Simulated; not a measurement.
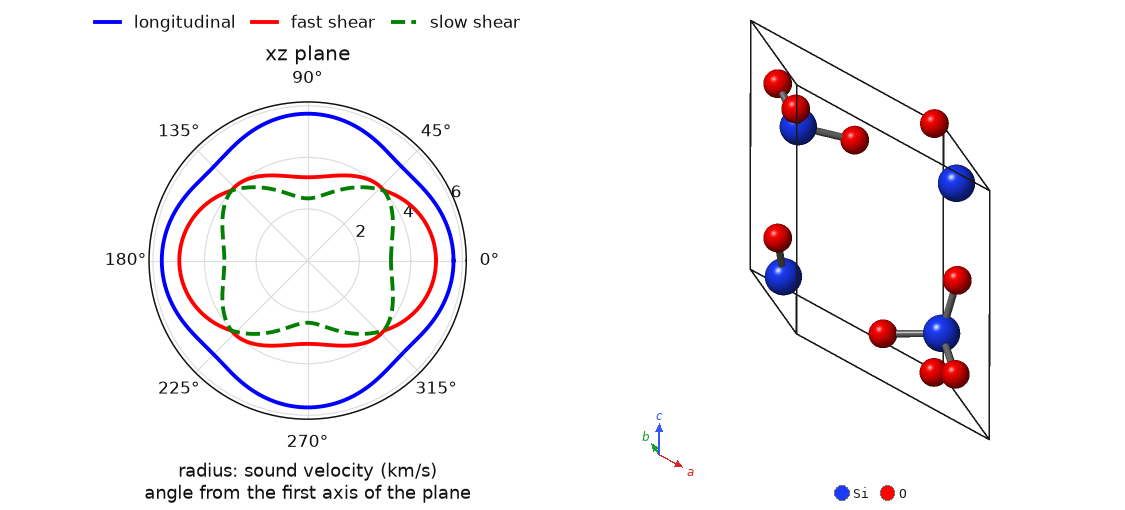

How it was computed, with an electronic-structure code: elastic stress-strain coefficients at zero temperature from small strains of the given cell, Voigt order xx yy zz yz xz xy, Cartesian axes of the cell vectors; plane waves with PAW datasets, Γ-centred k mesh. Level: PBEsol, no spin polarisation.

wave cutoff 420 eV; k mesh 6×6×6; occupations fixed; ions relaxed; strain amplitude 0.002.

The given structure:
```yaml
crystal:
  lattice:
    - [-4.94060, 4.28383, 2.56134]
    - [4.94060, -4.28383, 2.56134]
    - [4.94060, 4.28383, -2.56134]
  atoms:
    - { symbol: Si, position: [0.84962, 0.40721, 0.25752] }
    - { symbol: Si, position: [0.14969, 0.59210, 0.74248] }
    - { symbol: Si, position: [0.84962, 0.09210, 0.94241] }
    - { symbol: Si, position: [0.14969, 0.90721, 0.05759] }
    - { symbol: O, position: [0.50373, 0.23169, 0.15404] }
    - { symbol: O, position: [0.07765, 0.34969, 0.84596] }
    - { symbol: O, position: [0.50373, 0.84969, 0.77204] }
    - { symbol: O, position: [0.07765, 0.73169, 0.22796] }
    - { symbol: O, position: [0.87743, 0.22611, 0.15133] }
    - { symbol: O, position: [0.07478, 0.72611, 0.84867] }
    - { symbol: O, position: [0.93778, 0.43778, 0.50000] }
    - { symbol: O, position: [0.93778, 0.93778, 0.00000] }
```

Sound velocities against the direction of travel in the xz plane, from the elastic constants and the density for SiO₂, space group Ima2 (No. 46). The cell is drawn beside the plot.

Along x the longitudinal wave runs at 5.66 km/s and the transverse ones at 4.98 and 3.23 km/s; along y the longitudinal wave runs at 6.02 km/s and the transverse ones at 4.98 and 2.41 km/s; along z the longitudinal wave runs at 5.70 km/s and the transverse ones at 3.23 and 2.41 km/s; along x + y they run at 7.47, 2.85 and 1.77 km/s (density 1.84 g/cm³). Over all directions E runs from 17.4 to 100.5 GPa, a ratio of 5.8, a strong anisotropy. E is 17.4 GPa along x, 18.7 GPa along y and 50.5 GPa along z, and 43.1 GPa along the body diagonal x + y + z. The Hill averages are K = 26.5 GPa and G = 18.7 GPa, Poisson's ratio 0.21; K/G = 1.42.

Timing: the PBEsol elastic-constant run behind this (12 atoms in its input) needed 12 min on 4 threads of Intel Xeon Platinum 8581C (Emerald Rapids), with a peak memory of 1.2 GiB. Command: `dft run input.yaml --threads 4 --pin off --max-ram 12288MiB --backend cpu --events-out ev --progress --plain --runs-dir out`. The host was shared, and the program was a development build.
